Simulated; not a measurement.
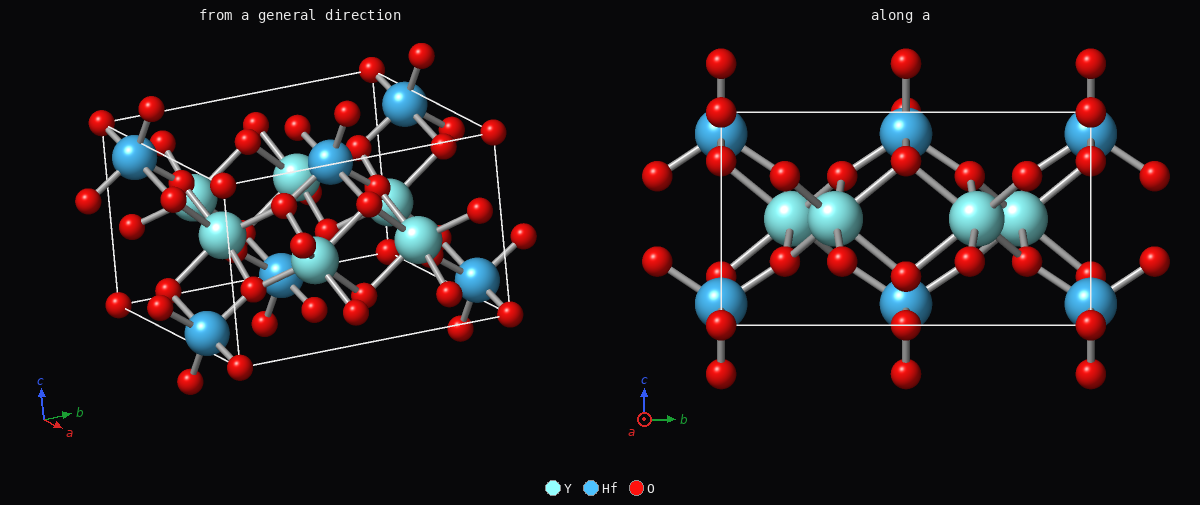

The figure gives a ball-and-stick picture of the atoms, viewed from a general direction and along the a axis. The conventional unit cell is outlined; an atom on or near a face, edge or corner is repeated at each equivalent position. Some atoms of the next cells are drawn as well.

Cell constants: a = 6.885 Å, b = 9.471 Å, c = 5.536 Å, α = 90.00°, β = 99.95°, γ = 90.00°.

Pairs joined by sticks: Hf–O up to 2.47 Å, O–Y up to 2.77 Å (cut-off distances).

The composition is Y₂Hf₂O₇.

What kind of lattice is this?

Base-centred monoclinic.

What is Hf bonded to?

Each Hf has five O in a distorted trigonal bipyramidal arrangement at about 1.9 to 2.3 Å. Some metal-metal contacts may not be counted.

What is the coordination of Y?

Each Y has six O at about 2.2 to 2.3 Å. Some metal-metal contacts may not be counted.

In how many dimensions do the bonds extend?

The bonds build a three-dimensional framework.

Its origin is a structure listed in the Materials Project. The picture shows the end point of a geometry optimisation with the program, DFT, r2SCAN, plane waves, PAW.

Time and hardware: the r2SCAN relaxation behind this (11 atoms in its input) took 29 s of wall time on one NVIDIA H100 GPU, with 2 threads of AMD EPYC 7R13 (Zen 3). The host was shared with other jobs. The program was a development build.
